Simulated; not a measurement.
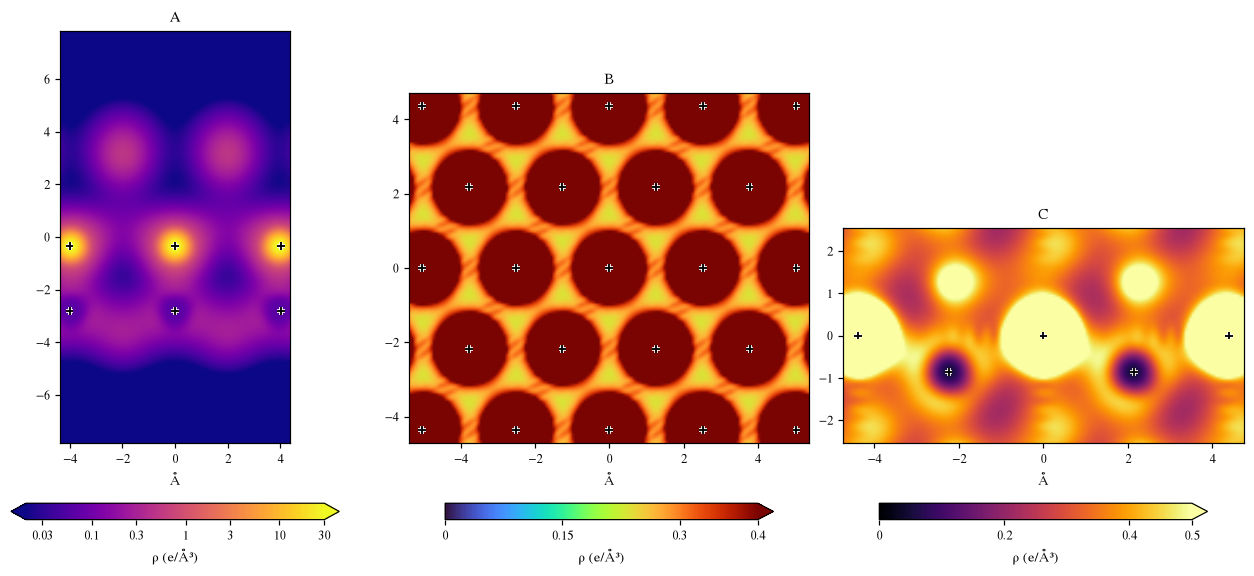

The valence pseudo-density of 3 systems, each on a plane through atoms (crosses mark nuclei in the plane).

Theory: DFT PBEsol, scalar-relativistic, plane waves, PAW.

System 1: CoSi, the (100) plane of the conventional cell. Space group P2₁; changed on purpose from its base cell (all Co atoms moved -0.100 Å, as atom 1 along Cartesian [0 0 1]); not relaxed (largest force 0.9 eV/Å); computed without spin polarisation.

```
Co Si
1.0
     4.38583    0.00000    0.00000
     0.00000    0.00000   -4.38583
     0.00000    4.38583    0.00000
Co Si
4 4
Direct
  0.89564 0.87716 0.14564
  0.10436 0.37716 0.85436
  0.39564 0.16845 0.35436
  0.60436 0.66845 0.64564
  0.59333 0.15667 0.84333
  0.40667 0.65667 0.15667
  0.09333 0.84333 0.65667
  0.90667 0.34333 0.34333
```

System 2: Cu, the (111) plane of the conventional cell. Space group Fm-3m; computed without spin polarisation.

```
CELL_PARAMETERS angstrom
3.56337 0.00000 0.00000
0.00000 3.56337 0.00000
0.00000 0.00000 3.56337
ATOMIC_POSITIONS crystal
Cu 0.00000 0.50000 0.50000
Cu 0.50000 0.00000 0.50000
Cu 0.50000 0.50000 0.00000
Cu 0.00000 0.00000 0.00000
```

System 3: AlAs (slab), the (11̄0) plane of the calculation cell, a cut from vacuum to vacuum. Relaxed with some atoms or directions held in place (force components of up to 0.8 eV/Å remain).

```cif
data_structure
_symmetry_space_group_name_H-M 'P 1'
_symmetry_Int_Tables_number 1
_cell_length_a 4.0125
_cell_length_b 4.0125
_cell_length_c 24.3715
_cell_angle_alpha 90.000
_cell_angle_beta 90.000
_cell_angle_gamma 120.000
_cell_volume 339.82
loop_
_atom_site_label
_atom_site_type_symbol
_atom_site_fract_x
_atom_site_fract_y
_atom_site_fract_z
_atom_site_occupancy
As1 As 0.00000 0.00000 0.34877 1
Al1 Al 0.33333 0.66667 0.38237 1
As2 As 0.33333 0.66667 0.48320 1
Al2 Al 0.66667 0.33333 0.51336 1
As3 As 0.66667 0.33333 0.61913 1
Al3 Al 0.00000 0.00000 0.64672 1
```

Q: Match each panel to its system.

A: Panel A is system 3, AlAs: the plane holds Al and As. Al–As (2.46 Å): the density is about 0.44 e/Å³ at the midpoint. Panel B is system 2, Cu: the plane holds Cu. Cu–Cu (2.52 Å): the density is about 0.29 e/Å³ at the midpoint. Panel C is system 1, CoSi: the plane holds Co and Si.

Wall-clock times: PBEsol cell relaxation, 2.3 s on 4 threads of Intel Xeon 6975P-C (Granite Rapids); PBEsol single point (8 atoms), 24 s on 2 threads of AMD EPYC 9R45 (Zen 5); PBEsol relaxation (6 atoms), 37 s on 2 threads of Intel Xeon Platinum 8259CL (Skylake/Cascade Lake). Launch command of the longest: `dft run input.yaml --threads 2 --pin off --max-ram 5120MiB --backend cpu --events-out ev --progress --plain --runs-dir out`. The times give a sense of scale, and aren't a controlled comparison. The hosts were shared, so the times are rough. The program was a development build.
